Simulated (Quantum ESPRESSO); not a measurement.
## Single-point calculation of SiO2 (part 2 of 2)

Continued. System: SiO2 (P4₃2₁2, 12 atoms in the cell). Method: Kohn-Sham DFT of a periodic cell, LDA, GBRV 1.5 LDA, no spin polarisation (Quantum ESPRESSO 7.5); cutoff 612.26 eV, 6×6×4 k-mesh, fermi-dirac of 0.05 eV. The structure derives from a Materials Project entry. The volume is scaled by 0.94.

Geometry of the input (Å; fractional positions):
```
4.8740  0.0000  0.0000
0.0000  4.8740  0.0000
0.0000  0.0000  6.7600
Si 0.8032  0.8032  0.5000
Si 0.6968  0.3032  0.2500
Si 0.3032  0.6968  0.7500
Si 0.1968  0.1968  0.0000
O  0.7618  0.1104  0.4320
O  0.8896  0.2382  0.0680
O  0.1104  0.7618  0.5680
O  0.2618  0.3896  0.8180
O  0.2382  0.8896  0.9320
O  0.7382  0.6104  0.3180
O  0.3896  0.2618  0.1820
O  0.6104  0.7382  0.6820
```

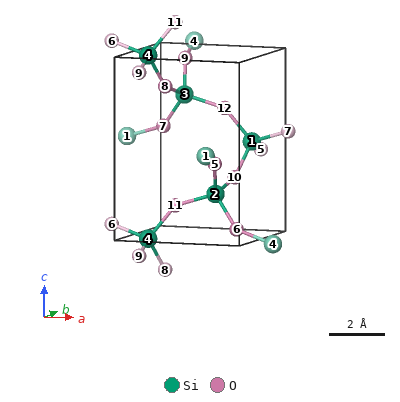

Figure 1. The structure (ball-and-stick view of the cell of the calculation, seen slightly off an axis; neighbours outside the cell are drawn fainter; atoms are numbered from 1 in the order of the input).

The program's output, continued:
```
   -17.6370 -17.2978 -16.4899 -16.0387 -15.6069 -15.5979 -15.5455 -15.5397
    -7.4156  -6.7100  -5.0831  -4.5727  -4.1311  -4.0618  -3.9186  -3.7341
    -1.8761  -1.4585  -1.2828  -1.1869  -0.8663  -0.7658  -0.5124  -0.2664
    -0.2276  -0.1015   0.2962   0.5346   0.8137   0.9177   1.1286   1.4309
     8.7404  10.2777  10.7356  10.9549  11.0216  11.6646  11.8346  11.8998
    12.0541  12.6253  12.9774

          k = 0.0000 0.3333-0.3605 (  5534 PWs)   bands (ev):

   -17.4939 -17.4939 -16.2477 -16.2477 -15.5932 -15.5932 -15.5424 -15.5424
    -7.1156  -7.1156  -4.7365  -4.7365  -4.0372  -4.0372  -3.9239  -3.9239
    -1.7069  -1.7069  -1.1941  -1.1941  -0.7932  -0.7932  -0.3838  -0.3838
    -0.2465  -0.2465   0.5329   0.5329   0.6936   0.6936   1.3802   1.3802
     9.4405   9.4405  10.9128  10.9128  11.2739  11.2739  11.8825  11.8825
    12.1953  12.1953  13.2576

          k = 0.0000-0.5000 0.0000 (  5516 PWs)   bands (ev):

   -17.4337 -17.4337 -16.3065 -16.3065 -15.6249 -15.6249 -15.5422 -15.5422
    -6.9883  -6.9883  -4.8736  -4.8736  -4.0289  -4.0289  -3.8088  -3.8088
    -1.6791  -1.6791  -1.2873  -1.2873  -0.7888  -0.7888  -0.5474  -0.5474
    -0.1040  -0.1040   0.5358   0.5358   0.9013   0.9013   1.0846   1.0846
     9.5110   9.5110  10.8276  10.8276  11.5971  11.5971  11.8364  11.8364
    12.4686  12.4689  12.8685

          k = 0.0000-0.5000 0.1803 (  5538 PWs)   bands (ev):

   -17.4295 -17.4295 -16.3214 -16.3214 -15.6136 -15.6136 -15.5422 -15.5422
    -7.0068  -7.0068  -4.7994  -4.7994  -4.0213  -4.0213  -3.8611  -3.8611
    -1.7599  -1.7599  -1.1942  -1.1942  -0.7912  -0.7912  -0.5175  -0.5175
    -0.1698  -0.1698   0.5483   0.5483   0.6846   0.6846   1.3082   1.3082
     9.6986   9.6986  10.7392  10.7392  11.2076  11.2076  11.9867  11.9867
    12.3569  12.3571  13.0030

          k = 0.0000-0.5000-0.3605 (  5536 PWs)   bands (ev):

   -17.4253 -17.4253 -16.3359 -16.3359 -15.6026 -15.6026 -15.5423 -15.5423
    -7.0247  -7.0247  -4.7186  -4.7186  -3.9747  -3.9747  -3.9594  -3.9594
    -1.8326  -1.8326  -1.0684  -1.0684  -0.8292  -0.8292  -0.4802  -0.4802
    -0.2542  -0.2542   0.5296   0.5296   0.6108   0.6108   1.4261   1.4261
    10.0233  10.0233  10.5430  10.5430  10.8764  10.8764  12.1069  12.1069
    12.1942  12.1942  13.2430

          k = 0.1667 0.1667 0.0000 (  5496 PWs)   bands (ev):

   -17.8033 -16.9156 -16.9100 -15.7494 -15.6105 -15.5738 -15.5709 -15.5550
    -7.7799  -5.9140  -5.8847  -4.5034  -4.2732  -4.1234  -3.7623  -3.5856
    -1.8017  -1.6832  -1.4030  -0.8674  -0.8149  -0.6237  -0.4914  -0.3585
    -0.3439   0.0541   0.2603   0.4988   0.7184   1.1561   1.1896   1.4427
     7.9914  10.4588  10.7774  11.1493  11.1803  11.3526  11.8098  12.3521
    12.5252  12.7115  13.3401

          k = 0.1667 0.1667 0.1803 (  5520 PWs)   bands (ev):

   -17.7398 -17.2698 -16.5258 -15.8774 -15.5872 -15.5685 -15.5663 -15.5581
    -7.6243  -6.5828  -5.2666  -4.5669  -4.2038  -4.0803  -3.8545  -3.6799
    -1.7760  -1.5385  -1.3651  -1.0419  -0.8497  -0.6560  -0.4724  -0.3474
    -0.2333  -0.0459   0.2128   0.6390   0.8928   0.9503   1.1087   1.4463
     8.2969  10.0238  10.8641  11.1806  11.2634  11.5262  11.6629  12.2656
    12.4371  12.7080  13.0086

          k = 0.1667 0.1667-0.3605 (  5528 PWs)   bands (ev):

   -17.5556 -17.5556 -16.1608 -16.1608 -15.5733 -15.5733 -15.5590 -15.5590
    -7.1948  -7.1948  -4.8040  -4.8040  -4.0585  -4.0585  -3.8877  -3.8877
    -1.5538  -1.5538  -1.2966  -1.2966  -0.7883  -0.7883  -0.3184  -0.3184
    -0.2245  -0.2245   0.5041   0.5041   0.8486   0.8486   1.2856   1.2856
     9.0910   9.0910  11.0933  11.0933  11.4262  11.4262  11.9989  11.9989
    12.5088  12.5090  12.8794

          k = 0.1667 0.3333 0.0000 (  5522 PWs)   bands (ev):

   -17.6213 -17.1015 -16.6974 -16.0279 -15.6218 -15.6099 -15.5704 -15.5640
    -7.3712  -6.3099  -5.5026  -4.7382  -4.0821  -3.9297  -3.7974  -3.6129
    -1.8607  -1.5786  -1.4246  -1.0853  -0.8351  -0.7226  -0.6082  -0.3641
    -0.3270   0.0033   0.2894   0.6558   0.7576   0.9443   1.1011   1.2513
     8.7157  10.5203  10.7280  10.9466  11.2425  11.4716  11.8234  12.2755
    12.3608  12.7812  12.8386

          k = 0.1667 0.3333 0.1803 (  5514 PWs)   bands (ev):

   -17.5719 -17.2365 -16.5476 -16.1105 -15.6109 -15.6020 -15.5692 -15.5667
    -7.2680  -6.5808  -5.2386  -4.7544  -4.0408  -3.9338  -3.8495  -3.6848
    -1.8774  -1.4930  -1.3744  -1.2613  -0.8792  -0.7427  -0.5388  -0.2875
    -0.2045  -0.0443   0.2666   0.5006   0.7299   0.9178   1.1060   1.3752
     8.9635  10.3087  10.7614  11.0442  11.1406  11.6245  11.7270  12.0294
    12.2095  12.5694  12.8730

          k = 0.1667 0.3333-0.3605 (  5526 PWs)   bands (ev):

   -17.4328 -17.4328 -16.3084 -16.3084 -15.5985 -15.5985 -15.5686 -15.5686
    -6.9807  -6.9807  -4.8980  -4.8980  -3.9635  -3.9635  -3.8364  -3.8364
    -1.7396  -1.7396  -1.2284  -1.2284  -0.9176  -0.9176  -0.2877  -0.2877
    -0.1466  -0.1466   0.3738   0.3738   0.6962   0.6962   1.3443   1.3443
     9.6079   9.6079  10.9865  10.9865  11.3158  11.3158  11.8840  11.8840
    12.1936  12.1937  13.1547

          k = 0.1667-0.5000 0.0000 (  5520 PWs)   bands (ev):

   -17.3640 -17.3640 -16.3795 -16.3795 -15.6267 -15.6267 -15.5674 -15.5674
    -6.8393  -6.8393  -5.0710  -5.0710  -3.9081  -3.9081  -3.7246  -3.7246
    -1.6669  -1.6669  -1.4107  -1.4107  -0.7872  -0.7872  -0.4868  -0.4868
    -0.2508  -0.2508   0.5792   0.5792   0.9032   0.9032   1.0284   1.0284
     9.6774   9.6774  10.7966  10.7966  11.5733  11.5733  11.9054  11.9054
    12.5784  12.5784  13.0455

          k = 0.1667-0.5000 0.1803 (  5522 PWs)   bands (ev):

   -17.3600 -17.3600 -16.3906 -16.3906 -15.6177 -15.6177 -15.5691 -15.5691
    -6.8546  -6.8546  -5.0107  -5.0107  -3.9049  -3.9049  -3.7702  -3.7702
    -1.7635  -1.7635  -1.2883  -1.2883  -0.8648  -0.8648  -0.4350  -0.4350
    -0.1906  -0.1906   0.5297   0.5297   0.6571   0.6571   1.2630   1.2630
     9.8536   9.8536  10.7448  10.7448  11.3780  11.3780  11.9108  11.9108
    12.3638  12.3638  13.1367

          k = 0.1667-0.5000-0.3605 (  5524 PWs)   bands (ev):

   -17.3560 -17.3560 -16.4016 -16.4016 -15.6081 -15.6081 -15.5716 -15.5716
    -6.8693  -6.8693  -4.9472  -4.9472  -3.8816  -3.8816  -3.8397  -3.8397
    -1.8385  -1.8385  -1.1088  -1.1088  -1.0090  -1.0090  -0.3982  -0.3982
    -0.1060  -0.1060   0.3733   0.3733   0.6227   0.6227   1.3711   1.3711
    10.1437  10.1437  10.6240  10.6240  11.0853  11.0853  12.0202  12.0203
    12.1464  12.1464  13.3925

          k = 0.3333 0.3333 0.0000 (  5538 PWs)   bands (ev):

   -17.4339 -16.9027 -16.8854 -16.2675 -15.6298 -15.6161 -15.6042 -15.5951
    -6.9737  -5.9806  -5.8802  -5.0769  -3.8753  -3.7206  -3.6917  -3.5371
    -1.7885  -1.6447  -1.5556  -1.2288  -0.9254  -0.7876  -0.6201  -0.5267
    -0.4358   0.1293   0.2158   0.7309   0.7735   0.8552   1.0178   1.1666
     9.3247  10.5617  10.6870  10.8896  11.3392  11.6095  11.7371  12.0369
    12.8515  12.9076  13.2474

          k = 0.3333 0.3333 0.1803 (  5533 PWs)   bands (ev):

   -17.3929 -17.1027 -16.6757 -16.3249 -15.6229 -15.6141 -15.6032 -15.5996
    -6.8928  -6.3349  -5.5198  -5.0940  -3.8537  -3.7396  -3.7291  -3.5961
    -1.8784  -1.5616  -1.4215  -1.3992  -1.0151  -0.8181  -0.5997  -0.3001
    -0.2647   0.0006   0.3358   0.4662   0.5701   0.9268   1.1078   1.2423
     9.5381  10.5020  10.7502  11.0283  11.3393  11.5899  11.7506  11.9742
    12.2431  12.5438  12.9391

          k = 0.3333 0.3333-0.3605 (  5500 PWs)   bands (ev):

   -17.2766 -17.2766 -16.4747 -16.4747 -15.6124 -15.6124 -15.6049 -15.6049
    -6.6673  -6.6673  -5.2168  -5.2168  -3.8037  -3.8037  -3.7041  -3.7041
    -1.8021  -1.8021  -1.2559  -1.2559  -1.0850  -1.0850  -0.3163  -0.3163
     0.0250   0.0250   0.1823   0.1823   0.6952   0.6952   1.2601   1.2601
    10.0622  10.0622  11.0356  11.0356  11.4545  11.4545  11.7353  11.7353
    12.1819  12.1819  12.9368

          k = 0.3333-0.5000 0.0000 (  5548 PWs)   bands (ev):

   -17.1677 -17.1677 -16.5915 -16.5915 -15.6316 -15.6316 -15.6059 -15.6059
    -6.4577  -6.4577  -5.4807  -5.4807  -3.7175  -3.7175  -3.5477  -3.5477
    -1.6754  -1.6754  -1.5026  -1.5026  -0.9516  -0.9516  -0.6559  -0.6559
    -0.1461  -0.1461   0.4568   0.4568   0.9209   0.9209   1.0259   1.0259
    10.0847  10.0847  10.7455  10.7455  11.5683  11.5683  11.8385  11.8385
    12.9155  12.9155  13.4239

          k = 0.3333-0.5000 0.1803 (  5532 PWs)   bands (ev):

   -17.1646 -17.1646 -16.5956 -16.5956 -15.6280 -15.6280 -15.6093 -15.6093
    -6.4616  -6.4616  -5.4453  -5.4453  -3.7202  -3.7202  -3.5939  -3.5939
    -1.7576  -1.7576  -1.4140  -1.4140  -1.0077  -1.0077  -0.5594  -0.5594
    -0.0774  -0.0774   0.3779   0.3779   0.7745   0.7745   1.1488   1.1488
    10.2499  10.2499  10.8106  10.8106  11.5383  11.5383  11.8435  11.8435
    12.3498  12.3498  13.1293

          k = 0.3333-0.5000-0.3605 (  5524 PWs)   bands (ev):

   -17.1614 -17.1614 -16.5997 -16.5997 -15.6211 -15.6211 -15.6159 -15.6159
    -6.4652  -6.4652  -5.4092  -5.4092  -3.7070  -3.7070  -3.6572  -3.6572
    -1.8162  -1.8162  -1.3323  -1.3323  -1.0638  -1.0638  -0.4835  -0.4835
     0.1096   0.1096   0.1653   0.1653   0.7150   0.7150   1.2042   1.2042
    10.5254  10.5254  10.8164  10.8164  11.4140  11.4140  11.9292  11.9292
    11.9801  11.9801  12.8324

          k =-0.5000-0.5000 0.0000 (  5548 PWs)   bands (ev):

   -16.8971 -16.8971 -16.8738 -16.8738 -15.6354 -15.6354 -15.6191 -15.6191
    -6.0368  -6.0368  -5.8989  -5.8989  -3.6254  -3.6254  -3.4564  -3.4564
    -1.6811  -1.6811  -1.5022  -1.5022  -1.0657  -1.0657  -0.8328  -0.8328
     0.1379   0.1379   0.1828   0.1828   0.9692   0.9692   1.0306   1.0306
    10.4143  10.4143  10.6572  10.6572  11.4591  11.4591  11.8644  11.8644
    13.0407  13.0407  13.4314

          k =-0.5000-0.5000 0.1803 (  5532 PWs)   bands (ev):

   -16.8929 -16.8929 -16.8764 -16.8764 -15.6344 -15.6344 -15.6228 -15.6228
    -6.0044  -6.0044  -5.9055  -5.9055  -3.6293  -3.6293  -3.5082  -3.5082
    -1.6739  -1.6739  -1.5741  -1.5741  -0.9465  -0.9465  -0.8191  -0.8191
     0.1336   0.1336   0.1907   0.1907   0.9458   0.9458   1.0045   1.0045
    10.5749  10.5749  10.8008  10.8008  11.5272  11.5272  11.7640  11.7640
    12.4308  12.4308  12.9689

          k =-0.5000-0.5000-0.3605 (  5528 PWs)   bands (ev):

   -16.8839 -16.8839 -16.8839 -16.8839 -15.6300 -15.6300 -15.6300 -15.6300
    -5.9419  -5.9419  -5.9419  -5.9419  -3.5966  -3.5966  -3.5966  -3.5966
    -1.6465  -1.6465  -1.6465  -1.6465  -0.8245  -0.8245  -0.8245  -0.8245
     0.1612   0.1612   0.1612   0.1612   0.9515   0.9515   0.9515   0.9515
    10.9031  10.9031  10.9031  10.9031  11.5589  11.5589  11.5589  11.5589
    12.3213  12.3213  12.3213

     the Fermi energy is     5.9216 ev

!    total energy              =    -298.14598557 Ry
     estimated scf accuracy    <          3.3E-10 Ry
     smearing contrib. (-TS)   =      -0.00000000 Ry
     internal energy E=F+TS    =    -298.14598557 Ry

     The total energy is F=E-TS. E is the sum of the following terms:
     one-electron contribution =    -173.15479096 Ry
     hartree contribution      =     118.46196250 Ry
     xc contribution           =     -76.83720937 Ry
     ewald contribution        =    -166.61594774 Ry

     convergence has been achieved in  10 iterations

     Forces acting on atoms (cartesian axes, Ry/au):

     atom    1 type  1   force =    -0.00000791   -0.00000791    0.00000000
     atom    2 type  1   force =     0.00000791   -0.00000791    0.00000000
     atom    3 type  1   force =    -0.00000791    0.00000791    0.00000000
     atom    4 type  1   force =     0.00000791    0.00000791   -0.00000000
     atom    5 type  2   force =     0.00348866    0.01710107    0.02073066
     atom    6 type  2   force =    -0.01710107   -0.00348866   -0.02073066
     atom    7 type  2   force =     0.01710107    0.00348866   -0.02073066
     atom    8 type  2   force =     0.00348866   -0.01710107   -0.02073066
     atom    9 type  2   force =    -0.00348866   -0.01710107    0.02073066
     atom   10 type  2   force =    -0.00348866    0.01710107   -0.02073066
     atom   11 type  2   force =    -0.01710107    0.00348866    0.02073066
     atom   12 type  2   force =     0.01710107   -0.00348866    0.02073066

     Total force =     0.076649     Total SCF correction =     0.000040

     Computing stress (Cartesian axis) and pressure

          total   stress  (Ry/bohr**3)                   (kbar)     P=      107.17
   0.00072469   0.00000000   0.00000000          106.61        0.00        0.00
   0.00000000   0.00072469   0.00000000            0.00      106.61        0.00
   0.00000000   0.00000000   0.00073613            0.00        0.00      108.29

=------------------------------------------------------------------------------=
   JOB DONE.
=------------------------------------------------------------------------------=
```

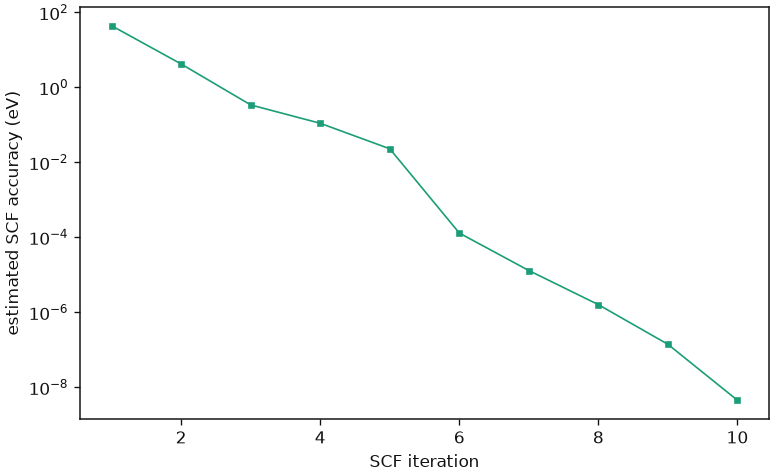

Figure 2. Convergence of the self-consistent field: estimated SCF accuracy against the iteration. The field takes 10 iterations in all.

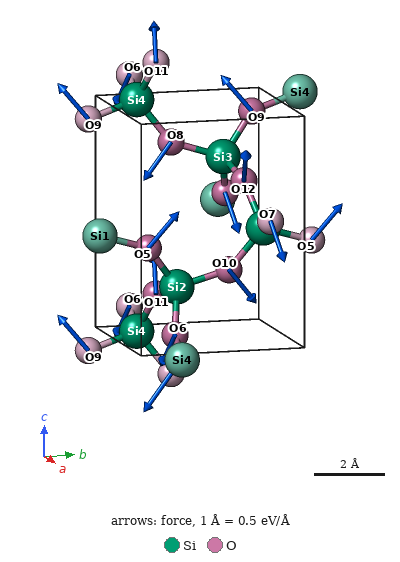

Figure 3. Forces on the atoms as blue arrows (ball-and-stick view of the cell of the calculation, seen slightly off an axis; neighbours outside the cell are drawn fainter; atoms are numbered from 1 in the order of the input). The largest act on all 8 O atoms (0.70 eV/Å). The geometry is not a stationary point of this energy.

Run time: the LDA single point behind this (12 atoms in its input) took 97 s (wall time) on 2 MPI ranks of Arm Neoverse V1. Command: `OMP_NUM_THREADS=1 mpirun -n 2 pw.x -nk 2 -in pw.in > pw.out`. The host was shared with other jobs, which can slow a run.
